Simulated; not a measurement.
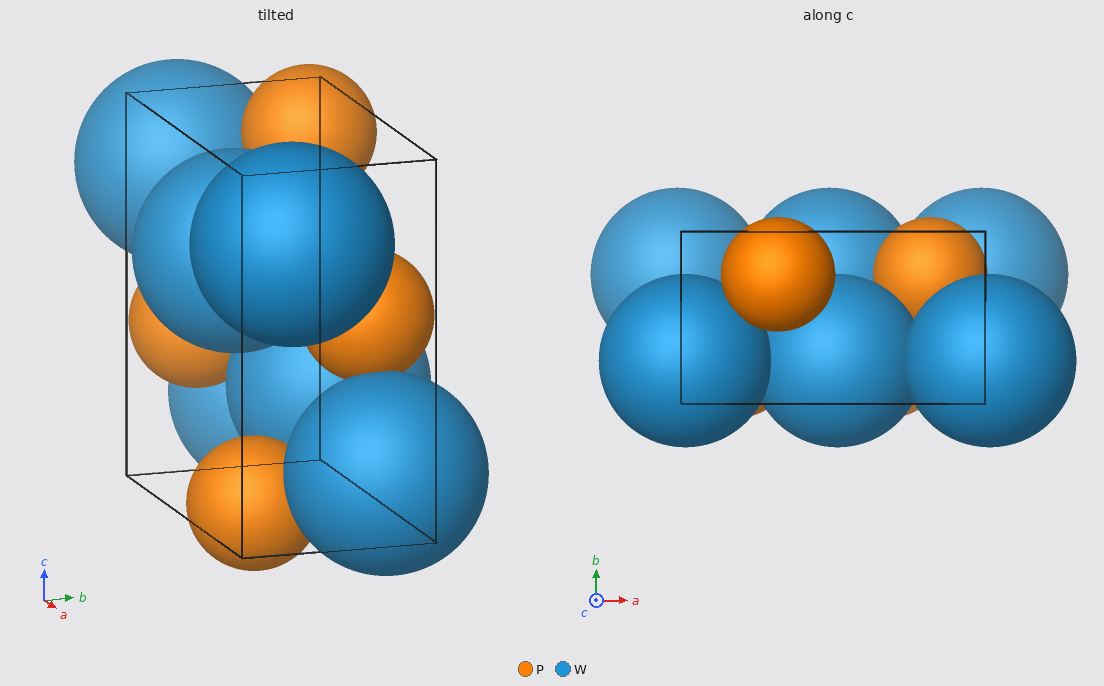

An orthographic space-filling view of the structure, slightly off an axis and along the c axis. The wireframe shows the conventional unit cell. Cell: a = 5.69 Å, b = 3.23 Å, c = 6.22 Å, α = 90.00°, β = 90.00°, γ = 90.00°.

The model was built from a structure as deposited in the Crystallography Open Database. Earlier steps of the study, as a rule a relaxation of our own, may have changed the cell and positions, so they can lie some per cent off the listed ones. The program was used for an electronic-structure calculation on it.

Question: Notes on the structure:

Answer: Formula: PW. The lattice is primitive orthorhombic and the space group Pnma (No. 62). The cell has 8 atoms, namely 4 P, 4 W.

Computational set-up: DFT PBEsol, scalar-relativistic, plane waves, PAW, plane waves to 420 eV, k-points on a 6×12×6 grid, Gaussian smearing of 0.1 eV, no spin polarisation.

Question: Is the electronic structure metallic or gapped?

Answer: No gap: in this calculation bands cross the Fermi level.

Question: How charged are the atoms, by the Bader scheme?

Answer: P -0.79 e; W +0.79 e.

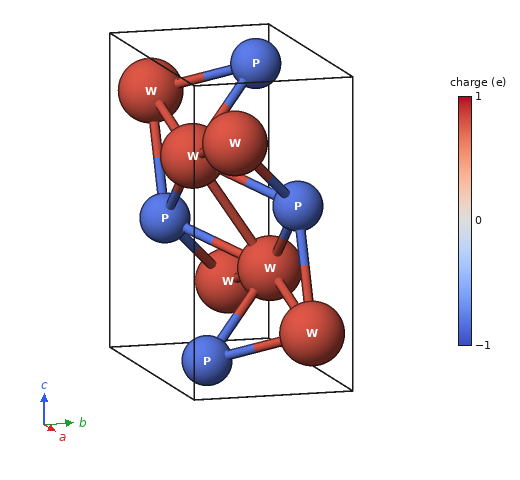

The atoms coloured by those charges. The run's cell of 8 atoms is drawn, so axes and origin can differ from the first picture.

Question: Does this geometry sit at a stationary point of the energy?

Answer: Yes. All forces vanish to within 0.01 eV/Å. The pressure is 0.0 GPa, close to zero.

Cost: a run of the PBEsol single point behind this (8 atoms in its input) needed 69 s of wall time on 2 threads of Intel Xeon 6975P-C (Granite Rapids), with a peak memory of 1.2 GiB. The command was `dft run input.yaml --threads 2 --pin off --max-ram 5120MiB --backend cpu --events-out ev --progress --plain --runs-dir out`. The host was shared with other jobs. The program was a development build.
